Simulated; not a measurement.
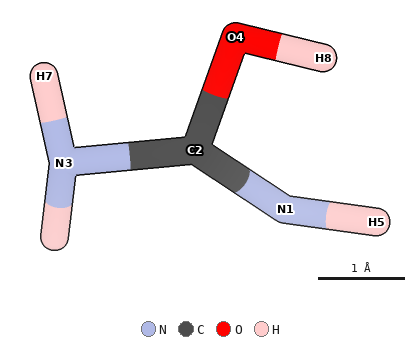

Fig. 1: The input geometry (stick view, seen at a tilt; atoms are numbered from 1 in the order of the input). Bond lengths as drawn: C–N 1.41 to 1.54 Å, C–O 1.42 Å, H–N 1.03 to 1.12 Å and H–O 1.04 Å.

Single-point calculation, with input and output: CH4N2O

The run: single-point calculation of CH4N2O. Method and program: RHF, ccsd/cc-pVDZ.

The geometry was changed on purpose from one at this level: PBE0-D4/def2-TZVP.

The input:
```yaml
crystal:
  periodic: [false, false, false]
  atoms:
    - {symbol: N, position_ang: [-1.090442, 0.489724, -0.652790]}
    - {symbol: C, position_ang: [-0.003630, -0.046502, 0.059202]}
    - {symbol: N, position_ang: [1.292507, 0.525105, 0.668693]}
    - {symbol: O, position_ang: [0.077820, -1.413016, -0.311527]}
    - {symbol: H, position_ang: [-2.158736, 0.157454, -0.674966]}
    - {symbol: H, position_ang: [1.147151, 1.545142, 0.423347]}
    - {symbol: H, position_ang: [1.889421, -0.297704, 0.505607]}
    - {symbol: H, position_ang: [-0.939425, -1.541021, -0.509820]}
basis:
  gaussian: {orbitals: cc-pVDZ}
hamiltonian: {xc: {name: HF}}
correlation: {method: ccsd, electrons: all}
accuracy: high
scf: {lower_state_search: full}
```

Launched with:
```bash
dft run in.yaml --threads 2 --pin off --events-out ev --progress --plain --max-ram 4352MiB
```

Output:
```
Functional definition: HF
  name "HF"
  cite "Fock, Z. Phys. 61, 126 (1930) doi:10.1007/BF01340294"
  parent pbe
  exchange = exact_x
  correlation = 0
1791 factors; integrals over basis functions are off by at most 3.0e-9 eV
mean field evaluation 1: about -6086.2295 eV, gradient 4.3e1 eV
mean field evaluation 2: about -6086.2320 eV, gradient 4.3e1 eV
mean field evaluation 4: about -6090.3306 eV, gradient 4.1e0 eV
mean field evaluation 8: about -6090.4071 eV, gradient 5.8e-1 eV
mean field evaluation 16: about -6090.4111 eV, gradient 2.9e-8 eV
mean field -6090.41113952 eV, -223.8184811483 hartree, gradient 2.9e-8 eV, S^2 0.000000; 0 other end points of the search recorded, 0 dependent functions left out; unrestricted orbitals would lower it
reference -6090.41113952 eV, -223.8184811483 hartree; 16, 16 occupied and 60, 60 virtual orbitals, 1791 factors
second order -18.76842458 eV of doubles, -0.00000000 eV of singles
cycle   1  -18.63439712 eV  change    1.3e-1 eV  update   1.2e-1
cycle   2  -19.18741252 eV  change   -5.5e-1 eV  update   4.0e-2
cycle   3  -19.37179875 eV  change   -1.8e-1 eV  update   2.3e-2
cycle   4  -19.35759926 eV  change    1.4e-2 eV  update   6.5e-3
cycle   5  -19.35605498 eV  change    1.5e-3 eV  update   3.2e-3
cycle   6  -19.35654840 eV  change   -4.9e-4 eV  update   1.5e-3
cycle   7  -19.35542606 eV  change    1.1e-3 eV  update   9.3e-4
cycle   8  -19.35579887 eV  change   -3.7e-4 eV  update   4.9e-4
cycle   9  -19.35613897 eV  change   -3.4e-4 eV  update   2.1e-4
cycle  10  -19.35605636 eV  change    8.3e-5 eV  update   8.2e-5
cycle  11  -19.35613129 eV  change   -7.5e-5 eV  update   3.8e-5
cycle  12  -19.35613648 eV  change   -5.2e-6 eV  update   1.4e-5
cycle  13  -19.35613697 eV  change   -5.0e-7 eV  update   6.3e-6
cycle  14  -19.35613593 eV  change    1.0e-6 eV  update   2.6e-6
cycle  15  -19.35613407 eV  change    1.9e-6 eV  update   1.1e-6
cycle  16  -19.35613392 eV  change    1.5e-7 eV  update   4.2e-7
cycle  17  -19.35613413 eV  change   -2.0e-7 eV  update   2.0e-7
cycle  18  -19.35613422 eV  change   -9.3e-8 eV  update   9.7e-8
cycle  19  -19.35613426 eV  change   -4.1e-8 eV  update   5.2e-8
cycle  20  -19.35613423 eV  change    2.7e-8 eV  update   3.7e-8
cycle  21  -19.35613407 eV  change    1.6e-7 eV  update   1.6e-7
cycle  22  -19.35613409 eV  change   -2.1e-8 eV  update   4.6e-8
cycle  23  -19.35613409 eV  change    4.7e-9 eV  update   2.0e-8
cycle  24  -19.35613409 eV  change   -3.3e-9 eV  update   1.1e-8
cycle  25  -19.35613409 eV  change   -3.3e-9 eV  update   6.3e-9
cycle  26  -19.35613409 eV  change   6.6e-10 eV  update   2.9e-9
Total energy: -6109.76727361 eV, -224.5298059561 hartree
```

Key numbers:

- outcome: converged
- total energy: −6109.7673 eV
- mean-field energy: −6090.4111 eV
- CCSD correlation: −19.3561 eV
- T1 diagnostic: 0.017
- SCF solution under orbital rotations: stable within restricted orbitals
- hardware: 2 threads of Arm Neoverse V2, 23 GiB of memory available, shared host
- wall time: 11 s (CPU time 20 s)
- peak memory: 0.48 GiB
